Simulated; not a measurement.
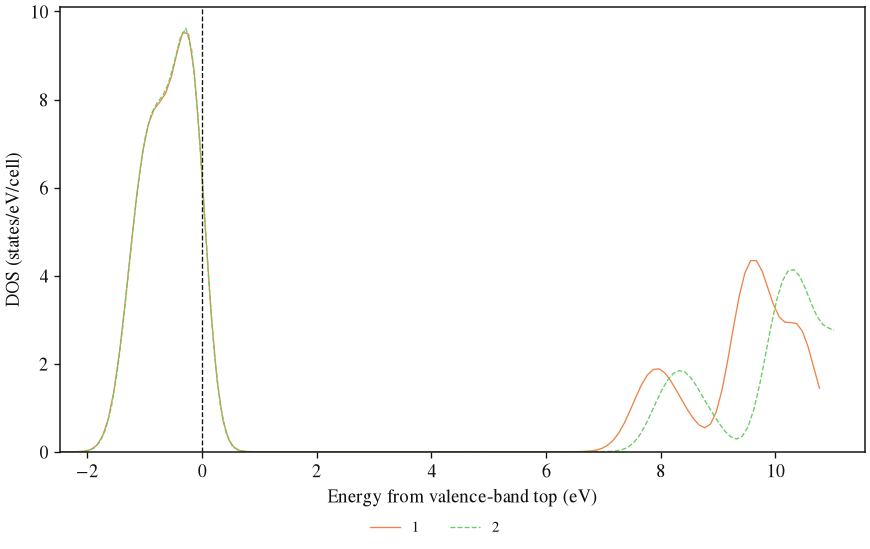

Total densities of states of fluorite-type BaF₂, space group Fm-3m, 3 atoms in the primitive cell (cubic a = 6.200 Å), by two methods on the same cell. The DOS curves are built from the levels of the k mesh with Gaussians 0.55 eV wide, which also blur the band edges; ripples of that width can come from the mesh. Each is counted from its own valence-band top.

Which curve is which? The methods: BLYP, r2SCAN.

1 is BLYP; 2 is r2SCAN. BLYP gives a gap of 6.89 eV and r2SCAN gives a gap of 7.40 eV.

Settings. BLYP: built-in PAW, no spin polarisation, no spin-orbit coupling, 8×8×8 k mesh, 420 eV cutoff, Fermi-Dirac smearing of 0.05 eV. r2SCAN: built-in PAW, no spin polarisation, no spin-orbit coupling, 8×8×8 k mesh, 500 eV cutoff, Fermi-Dirac smearing of 0.05 eV.

Gaps are the smallest over all k points computed. Spin-orbit coupling is left out, which matters for Ba. The PAW data sets were made with another functional. LDA, GGA and most meta-GGA functionals understate gaps.

Wall times with 3 atoms in the input: BLYP band structure, 2.3 s; r2SCAN band structure, 5.5 s. They ran on 2 threads of Arm Neoverse V2. Each time covers all that its run computed. The hosts were shared with other jobs. The program was a development build.
